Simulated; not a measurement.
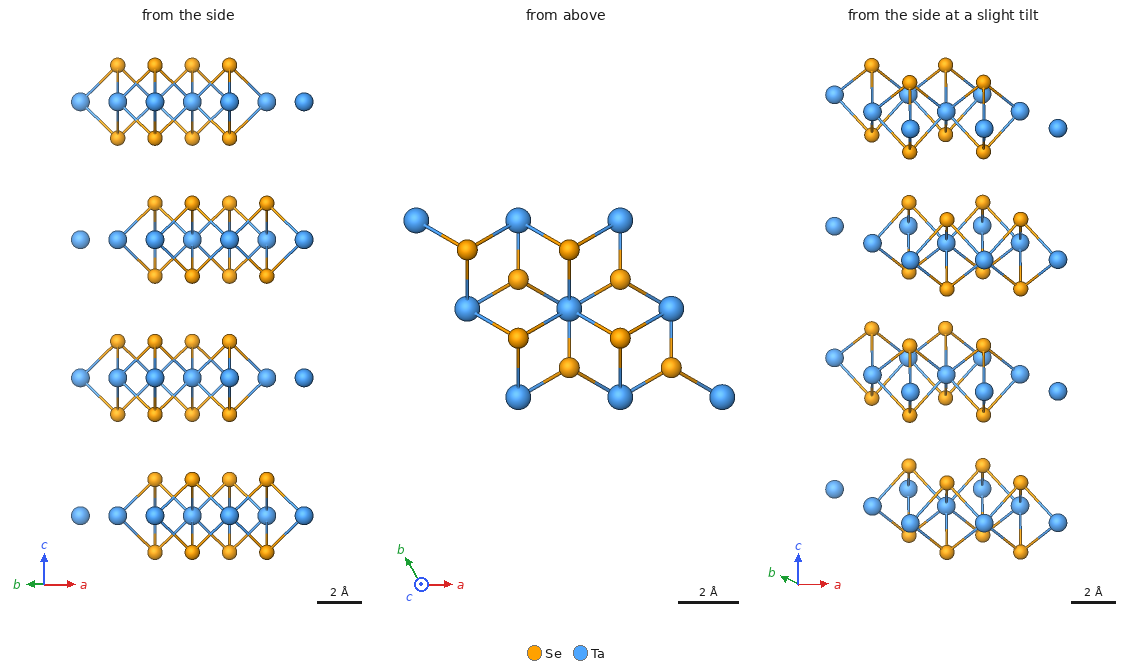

A ball-and-stick picture of a periodic slab, seen from the side, from above and from the side at a slight tilt. The surface normal points up in side views; the vacuum is left out. 2×2 cells are drawn in the plane, with atoms at the edges repeated.

The cell holds 4 Ta, 8 Se. The slab was cut from bulk TaSe2 (P6_3/mmc).

Q: Which species face the vacuum on either side?

A: The top face ends in Se, the bottom face in Se. The two faces are alike.

Q: How far apart are the outermost atoms along the normal?

A: About 22 Å from the lowest to the highest atom.

Q: What layers make up the slab, from top to bottom?

A: Twelve planes: Se / Ta / Se / Se / Ta / Se / Se / Ta / Se / Se / Ta / Se.

Q: Give the Miller indices of the face.

A: (0 0 1).

Method used: DFT PBEsol, scalar-relativistic, plane waves, PAW. It ran with a basis cut at 420 eV, a 12×12×1 mesh of k-points, Gaussian smearing of 0.1 eV, no spin polarisation.

Q: Work functions?

A: 5.48 eV on both faces.

It goes back to a structure based on an entry of the Crystallography Open Database, from which, or from its relaxed cell, a slab was cut. The atoms were relaxed in a fixed cell with the program, DFT PBEsol, scalar-relativistic, plane waves, PAW.

The PBEsol relaxation behind this (12 atoms in its input) took 6.8 min of wall time on one thread (processor not recorded). The program was a development build.
